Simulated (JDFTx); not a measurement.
## A series of single points on Al

System: Al (Fm-3m, 1 atom in the cell).
Method: Kohn-Sham DFT of a periodic cell, LDA, PseudoDojo-SR-LDA-0.4.1-standard, no spin polarisation (JDFTx 1.7.0 (patched build)).

The 7 runs differ only in the geometry, by an even scaling of the cell at fixed fractional positions. The structure derives from an entry of the Crystallography Open Database.

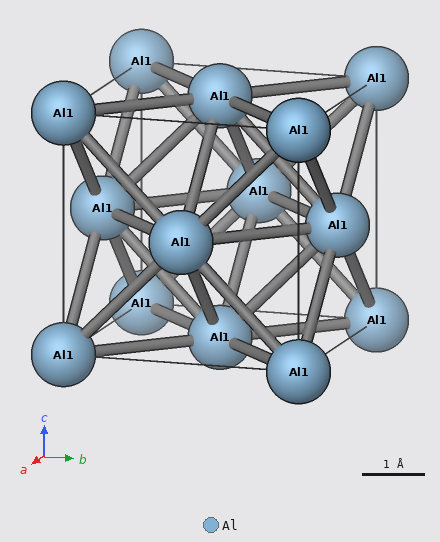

Figure 1. The structure of run 4 (ball-and-stick view of the cell 4 times as large as that of the calculation, set on its symmetry axes, seen slightly off an axis; atoms are numbered from 1 in the order of the input).

**Input file of run 4**
```
include Al.lattice
coords-type Lattice
include Al.ionpos

ion-species pseudo/Al.upf
elec-cutoff 22
elec-ex-corr lda-PW
kpoint-folding 11 11 11
elec-smearing Fermi 0.0018374661
elec-n-bands 6
electronic-SCF nIterations 100 energyDiffThreshold 1e-09
electronic-minimize nIterations 30 energyDiffThreshold 1e-7
forces-output-coords Cartesian

dump-name run.$VAR
dump End Ecomponents EigStats BandEigs Kpoints Forces Stress
```

**File Al.lattice of run 4**
```
lattice \
    0.0000000000     3.8263269058     3.8263269058 \
    3.8263269058     0.0000000000     3.8263269058 \
    3.8263269058     3.8263269058     0.0000000000
```

**File Al.ionpos of run 4**
```
ion Al     0.0000000000     0.0000000000     0.0000000000 1
```

Command:
```bash
jdftx -c 1 -i Al.in -o Al.out
```

Run 3 differs from it as follows:
```diff
-    0.0000000000     3.8263269058     3.8263269058 \
-    3.8263269058     0.0000000000     3.8263269058 \
-    3.8263269058     3.8263269058     0.0000000000
+    0.0000000000     3.8006460856     3.8006460856 \
+    3.8006460856     0.0000000000     3.8006460856 \
+    3.8006460856     3.8006460856     0.0000000000
```

**Results, with one run withheld**

| run | volume per atom (Å³) | free energy per atom, from the lowest run given (meV) | pressure (GPa) |
| --- | --- | --- | --- |
| 1 | 15.607 | 0.04 | 0.92 |
| 2 | 15.939 | 0.00 | −0.86 |
| 3 | 16.271 | ? | ? |
| 4 | 16.603 | 10.03 | −3.88 |
| 5 | 16.935 | 19.39 | −5.14 |
| 6 | 17.267 | 31.22 | −6.26 |
| 7 | 17.599 | 45.23 | −7.25 |

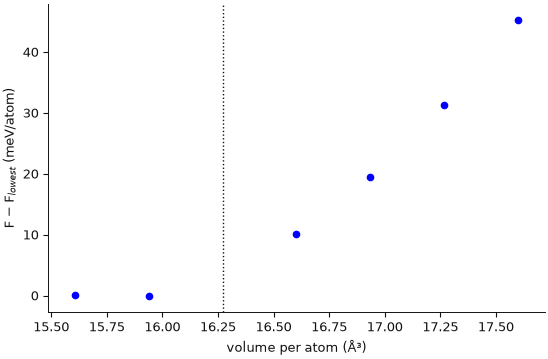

Figure 2. Free energy per atom of the runs given; the dotted line marks run 3.

Estimate the energy of run 3 from the others.

A cubic polynomial in V^(−2/3) (the Birch–Murnaghan form), fitted to the 6 runs given, misses them by at most 0.01 meV per atom. With x = V^(−2/3) − 0.15347 Å⁻², it reads F = 10.766 − 4048.9 x + 3.6183e+05 x² + 6.712e+05 x³ (meV per atom). At run 3 it gives 3.46 meV per atom, and the run itself gives 3.46. The slope of the fit gives a pressure −dF/dV of −2.45 GPa there, and the run prints −2.46 GPa. The fit has its minimum at 15.776 Å³ per atom, where V d²F/dV² gives 85.1 GPa: the bulk modulus at this level, since symmetry fixes the shape and the positions.

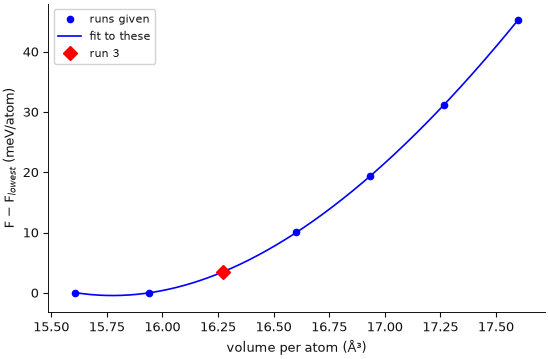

Figure 3. The fit and the withheld run.

**Some lines of the output (run 3)**
```
[...]
unit cell volume = 109.8
     Etot =       -2.1242923266803055
        F =       -2.1244393731186229
	HOMO-LUMO gap: +0.000875
	Optical gap  : +0.023544 at state 32 ( [ +0.000000 +0.363636 -0.454545 ] spin 0 )
```

Run times: 7 timed runs behind this (LDA equation of state) took 5.4 to 5.8 s of wall time each (median 5.7 s), on one thread of Arm Neoverse V2. The hosts were shared with other jobs, which can slow a run.
